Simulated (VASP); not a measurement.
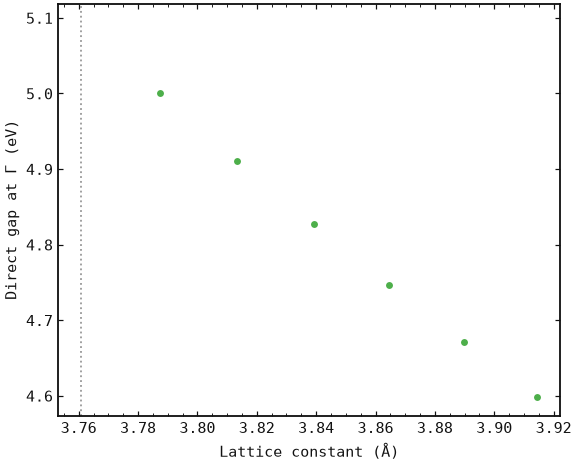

Direct gap at Γ. One run is left out (dotted line).

System: CsCl-type KCl, space group Pm-3m (No. 221), 2 atoms in the cell. The cell is scaled uniformly. Level of theory: PBEsol, VASP PAW PBE potentials, release 64 (K_sv, Cl), no spin polarisation, no spin-orbit coupling, 7×7×7 k mesh, 520 eV cutoff; code VASP 6.6.1.

```
       cell  Γ (eV)
a = 3.787 Å    5.00
a = 3.813 Å    4.91
a = 3.839 Å    4.83
a = 3.865 Å    4.75
a = 3.890 Å    4.67
a = 3.914 Å    4.60
```

**Fill in the row for a = 3.761 Å.**

A fit through the other points against the logarithm of the volume gives 5.08 eV at Γ (a straight line). The run itself gives 5.09 eV, within 0.01 eV of the estimate.

**What is the deformation potential dE/d ln V?**

A straight line against ln V has a slope of −4.1 eV at Γ.

The smallest gap over all k points computed is 4.90, 4.81, 4.72, 4.64, 4.56, 4.49 and 4.42 eV in turn; it lies up to 0.20 eV under the lowest value plotted. The PAW data sets were made with another functional. LDA, GGA and most meta-GGA functionals understate gaps. The usual form of KCl is rocksalt. A mesh with an odd division misses points of the zone boundary, where a smaller gap can lie.

Wall times with 2 atoms in the input: PBEsol equation of state (6 runs), 18 to 26 s each; PBEsol single point, 25 s. They ran on one MPI rank of Intel Xeon Platinum 8375C (Ice Lake). Launch command: `mpirun -np 1 vasp_std > vasp.out`. This isn't a like-for-like benchmark. The hosts were shared with other jobs, which can slow a run.
